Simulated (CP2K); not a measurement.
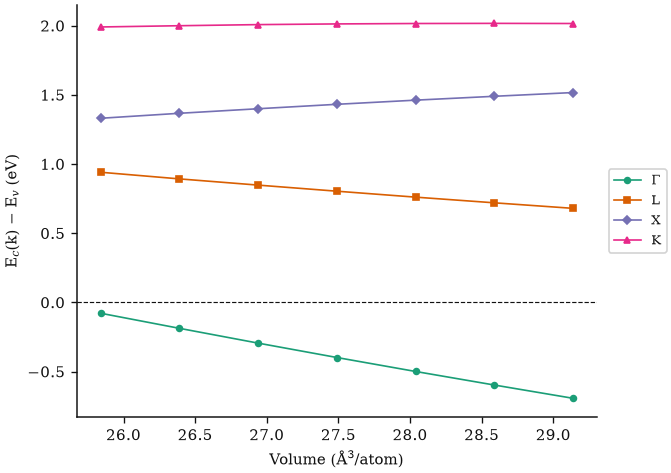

Lowest conduction level at each named k point, counted from the valence-band top at Γ. A negative value at Γ means that the s-like level, then filled, lies under the p-like triplet: the bands are inverted and there is no gap.

System: zincblende InAs, space group F-43m, 2 atoms in the primitive cell. The cell is scaled uniformly. Method: LDA, GTH_POTENTIALS In GTH-PADE-q13, As GTH-PADE-q5; TZVP-MOLOPT-PBE-GTH basis, no spin polarisation, no spin-orbit coupling, 8×8×8 k mesh, Fermi-Dirac smearing of 0.01 eV (CP2K 2026.2).

### How does each level move from 25.84 Å³/atom to 29.14 Å³/atom?

Γ falls by 0.61 eV, L falls by 0.26 eV, X rises by 0.19 eV and K rises by 0.03 eV.

### Which of these conduction levels is lowest, and does that change?

The lowest is the one at Γ, over the whole range.

### What are the deformation potentials dE/d ln V?

Straight lines against ln V have slopes of −5.1 eV at Γ, −2.2 eV at L, +1.5 eV at X and +0.2 eV at K.

The values:
```
       volume  Γ (eV)  L (eV)  X (eV)  K (eV)
25.84 Å³/atom   −0.08    0.94    1.33    1.99
26.39 Å³/atom   −0.19    0.89    1.37    2.00
26.94 Å³/atom   −0.29    0.85    1.40    2.01
27.49 Å³/atom   −0.40    0.80    1.43    2.01
28.04 Å³/atom   −0.50    0.76    1.46    2.02
28.59 Å³/atom   −0.60    0.72    1.49    2.02
29.14 Å³/atom   −0.69    0.68    1.52    2.02
```

The basis of atomic orbitals isn't converged, which shifts gaps and empty levels. Spin-orbit coupling is left out, which matters for In and As. Measured InAs has a positive gap at its own volume; this functional understates it.

Run times: 7 timed runs behind this (LDA single point; inputs of 2 atoms) took 33 to 45 s of wall time each (median 35 s), on one thread of Arm Neoverse V2. Launch command: `OMP_NUM_THREADS=1 cp2k.psmp -i inas_eos.inp -o inas_eos.out`. The hosts were shared with other jobs.
